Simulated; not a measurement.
# Energy of Co₂Ge along a shift of atoms along one path

System: Co₂Ge (6 atoms in the cell).
Method: DFT PBEsol, scalar-relativistic, plane waves, PAW, no spin polarisation.

The 5 runs differ only in the geometry, by a shift of atoms along one path in a fixed cell. The shift s is measured from run 3: Ge6 moves along the Cartesian direction (0.00, 0.00, −1.00), and Co1, Co4 and Ge5 with it in fixed proportion. The structure derives from a Materials Project entry.

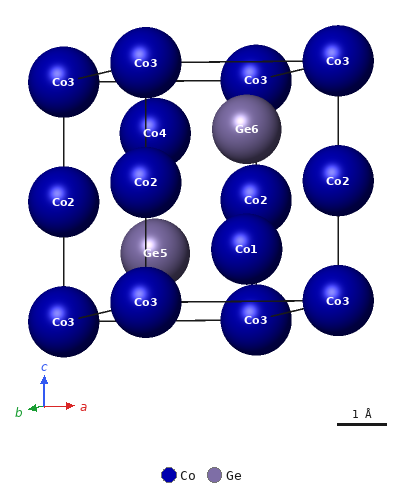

Figure 1. The structure of run 3 (spheres-only view of the cell of the calculation, seen at an oblique angle; atoms are numbered from 1 in the order of the input). An atom can appear more than once, as a periodic image.

**Input of run 3**
```yaml
crystal:
  lattice:
    - [3.9474182592, 0.0, 0.0]
    - [-1.9737091296, 3.4185644918, 0.0]
    - [0.0, 0.0, 4.9315108746]
  atoms:
    - { symbol: Co, position: [0.6666666667, 0.3333333333, 0.2439181641] }
    - { symbol: Co, position: [0.0, 0.0, 0.5] }
    - { symbol: Co, position: [0.0, 0.0, 0.0] }
    - { symbol: Co, position: [0.3333333333, 0.6666666667, 0.7560818359] }
    - { symbol: Ge, position: [0.3333333333, 0.6666666667, 0.2560833284] }
    - { symbol: Ge, position: [0.6666666667, 0.3333333333, 0.7439166716] }
basis:
  ecutwfc: 420
kpoints:
  mp_grid: { grid: [12, 12, 10] }
hamiltonian:
  xc: pbesol
scf:
  occupations: { method: gaussian, width: 0.15 }
output:
  forces: true
  stress: true
  eigenvalues: true
```

Command:
```bash
dft run input.yaml --threads 2 --pin off --max-ram 5120MiB --backend cpu --events-out ev --progress --plain --runs-dir out
```

Lattice vectors (Å) and fractional positions of run 3:
```
   3.947418    0.000000    0.000000
  -1.973709    3.418564    0.000000
   0.000000    0.000000    4.931511
Co  0.666667  0.333333  0.243918
Co  0.000000  0.000000  0.500000
Co  0.000000  0.000000  0.000000
Co  0.333333  0.666667  0.756082
Ge  0.333333  0.666667  0.256083
Ge  0.666667  0.333333  0.743917
```

Run 4 differs from it as follows:
```diff
-    - { symbol: Co, position: [0.6666666667, 0.3333333333, 0.2439181641] }
+    - { symbol: Co, position: [0.6666666667, 0.3333333333, 0.2347954104] }
-    - { symbol: Co, position: [0.3333333333, 0.6666666667, 0.7560818359] }
-    - { symbol: Ge, position: [0.3333333333, 0.6666666667, 0.2560833284] }
-    - { symbol: Ge, position: [0.6666666667, 0.3333333333, 0.7439166716] }
+    - { symbol: Co, position: [0.3333333333, 0.6666666667, 0.7652045896] }
+    - { symbol: Ge, position: [0.3333333333, 0.6666666667, 0.2652083209] }
+    - { symbol: Ge, position: [0.6666666667, 0.3333333333, 0.7347916791] }
```

**Results, with one run withheld**

```csv
run,shift s of Ge6 (Å),"free energy per atom, from the lowest run given (meV)",pressure (GPa),force along the path (eV/Å)
1,−0.1500,7.57,−0.36,0.910
2,−0.0900,1.33,−0.05,0.370
3,0.0000,0.00,0.03,−0.170
4,0.0450,?,?,?
5,0.0750,5.49,−0.27,−0.758
```

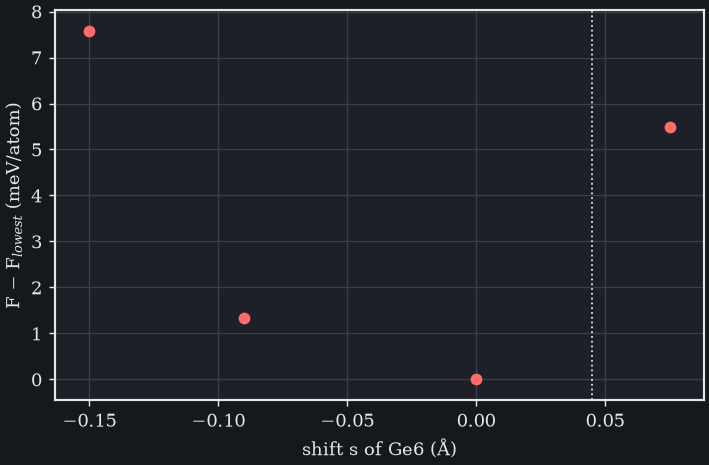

Figure 2. Free energy per atom of the runs given; the dotted line marks run 4.

Fit the runs given and predict run 4.

A quadratic polynomial in the coordinate, fitted to the 4 runs given, misses them by at most 0.12 meV per atom. With x = s + 0.0412, it reads F = −0.51844 − 12.987 x + 559.55 x² (meV per atom). At run 4 it gives 2.52 meV per atom, and the run itself gives 2.40. The slope of the fit gives a force −dF/ds of −0.501 eV/Å along the path (summed over the atoms that move), and the printed forces give −0.487 eV/Å. The fit has its minimum at s = −0.0296 Å.

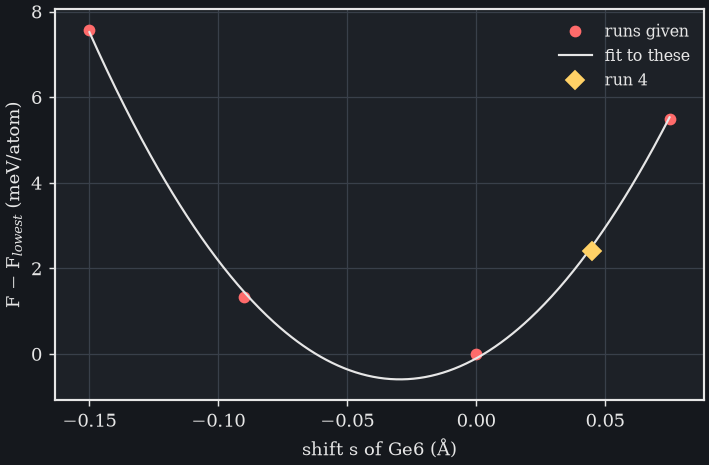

Figure 3. The fit and the withheld run.

**Output, shortened to warnings, some set-up lines, iterations and results (run 4)**
```
Basis set: ecut = 420 eV, 1313 PW (Γ), exchange–correlation on 54×54×72 points (8 copies of the dense FFT grid, shifted against one another)
Symmetry: 12 space group operations
k-points: 162 of 1440
Initial density: superposition of atomic densities (neutral atoms: chi_scale 0, normalization atom), corrected by the library's trained network
[...]
SCF iter   1: F=—  HF=-28879.949942 eV  |F-HF|=—  |Δ(HF+E_count)|=         —  Δρ=2.68e-2  dr2=2.90e-1  ethr=1.77e-3  ⟨swp⟩=5.4  Hψ=29382  notcnv=0  defer=25
SCF iter   2: F=—  HF=-28879.915651 eV  |F-HF|=—  |Δ(HF+E_count)|=   3.43e-2  Δρ=8.56e-3  dr2=3.87e-2  ethr=3.02e-4  ⟨swp⟩=2.0  Hψ=11917  notcnv=0  defer=341
SCF iter   3: F=—  HF=-28879.912254 eV  |F-HF|=—  |Δ(HF+E_count)|=   3.40e-3  Δρ=2.20e-3  dr2=3.55e-3  ethr=4.03e-5  ⟨swp⟩=1.0  Hψ=8934  notcnv=0  defer=341
SCF iter   4: F=—  HF=-28879.911905 eV  |F-HF|=—  |Δ(HF+E_count)|=   3.49e-4  Δρ=5.06e-4  dr2=1.80e-4  ethr=3.70e-6  ⟨swp⟩=2.8  Hψ=14366  notcnv=0  defer=341
SCF iter   5: F=—  HF=-28879.911909 eV  |F-HF|=—  |Δ(HF+E_count)|=   3.45e-6  Δρ=2.77e-4  dr2=3.67e-5  ethr=1.87e-7  ⟨swp⟩=2.0  Hψ=14238  notcnv=0  defer=341
SCF iter   6: F=—  HF=-28879.911874 eV  |F-HF|=—  |Δ(HF+E_count)|=   3.49e-5  Δρ=8.87e-5  dr2=4.52e-6  ethr=3.83e-8  ⟨swp⟩=2.3  Hψ=15751  notcnv=0  defer=341
SCF iter   7: F=—  HF=-28879.911874 eV  |F-HF|=—  |Δ(HF+E_count)|=   5.95e-8  Δρ=4.77e-5  dr2=1.88e-6  ethr=4.70e-9  ⟨swp⟩=2.0  Hψ=11965  notcnv=0  defer=341
SCF iter   8: F=-28879.911873 eV  HF=-28879.911874 eV  |F-HF|=1.00e-7  |Δ(HF+E_count)|=   1.79e-7  Δρ=1.42e-5  dr2=9.73e-8  ethr=1.04e-10  ⟨swp⟩=7.8  Hψ=39357  notcnv=0
SCF 1 converged in 8 iterations: F = -28879.911873 eV  dr2 = 9.73e-8
SCF converged after 8 iterations
Free energy (F): -28879.911873 eV
Harris-Foulkes:  -28879.911874 eV  (|F-HF|=1.00e-7)
Internal energy: -28879.840207 eV  (E = F + TS)
E sigma→0 (E₀):  -28879.876040 eV
Entropy (-TS):   -0.071666 eV (-11.944 meV/atom)
Fermi energy:    18.784712 eV
--- Per-component energies (eV) ---
  E_band       = -959.042166
  E_kinetic    = 2056.322473
  E_local      = -14997.338873  (includes V_loc(G=0)·N_el)
  E_nonlocal   = 2684.753155
  E_hartree    = 6427.548748
  E_xc         = -786.116860
  E_vxc        = -954.612956  (∫ρ·V_xc dr)
  E_paw        = -9904.377755  (= ΣΔE_a)
  E_vpaw       = -2603.249608  (= ΣTr[D̂ρ^β])
  E_aug_tail   = 0.000704  (compensation charges beyond the density's cutoff)
  E_ewald      = -14363.221349
  E_core_change = 2.589549  (= ΣΔE_core)
  E_smearing   = -0.071666  (= −TS)
  E_closure    = 0.000000  (closes the sum)
  Σ components = -28879.911873   (vs F -28879.911873, Δ=0.00e0)
--- Forces (eV/Å), atoms counted from 1 ---
  atom   1  Co    -0.00000000    -0.00000000     0.11381737
  atom   2  Co     0.00000000     0.00000000     0.00000000
  atom   3  Co    -0.00000000    -0.00000000     0.00000000
  atom   4  Co     0.00000000     0.00000000    -0.11381737
  atom   5  Ge     0.00000000    -0.00000000    -0.12946256
  atom   6  Ge     0.00000000     0.00000000     0.12946256
  max |Σ_I F_I| component: 9.25e-18 eV/Å
--- Stress (GPa, compression-positive) ---
       -0.145985      -0.000000      -0.000000
       -0.000000      -0.145985       0.000000
       -0.000000      -0.000000      -0.056074
  P = ⅓ Tr σ = -0.1160 GPa (-1.160 kbar)
```

Notes: The run has no spin polarisation, so a magnetic state may lie lower.

Timing: 5 timed runs behind this (PBEsol single point; inputs of 6 atoms) took 19 s of wall time each, on 2 threads of Arm Neoverse V2. The hosts were shared, so the times are rough. The program was a development build.
